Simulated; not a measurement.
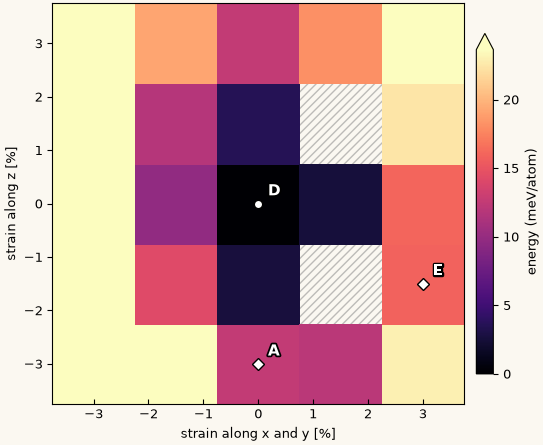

Si (P6/mmm, No. 191; 1 atom in the cell). 
- The cell is strained homogeneously, by one strain along x and y and another along z, with fractional coordinates fixed (x along [1 0 0], z along [0 0 1] of the conventional cell).
- First axis: strain along x and y. Second axis: strain along z.
- The grid has 5 × 5 points. At 2 points there is no value.
- Points are written as (first, second).
- Energies: meV/atom, counted from the lowest grid point.
- The reference cell is the one listed in the database, not relaxed at this level.
- These are results of DFT PBEsol, scalar-relativistic, plane waves, PAW, not measurements. Settings: cutoff 420 eV, k-mesh 21×21×20 in the order of the run's cell vectors, gaussian smearing 0.15 eV, no spin polarisation.

In the figure: one coloured cell a grid point, one colour for all values above the top of the scale, hatched blanks where no value was computed, lettered points.

**Rank the lettered points by energy, lowest first.**

D (0.0 meV/atom), A (12.5 meV/atom), E (15.8 meV/atom).
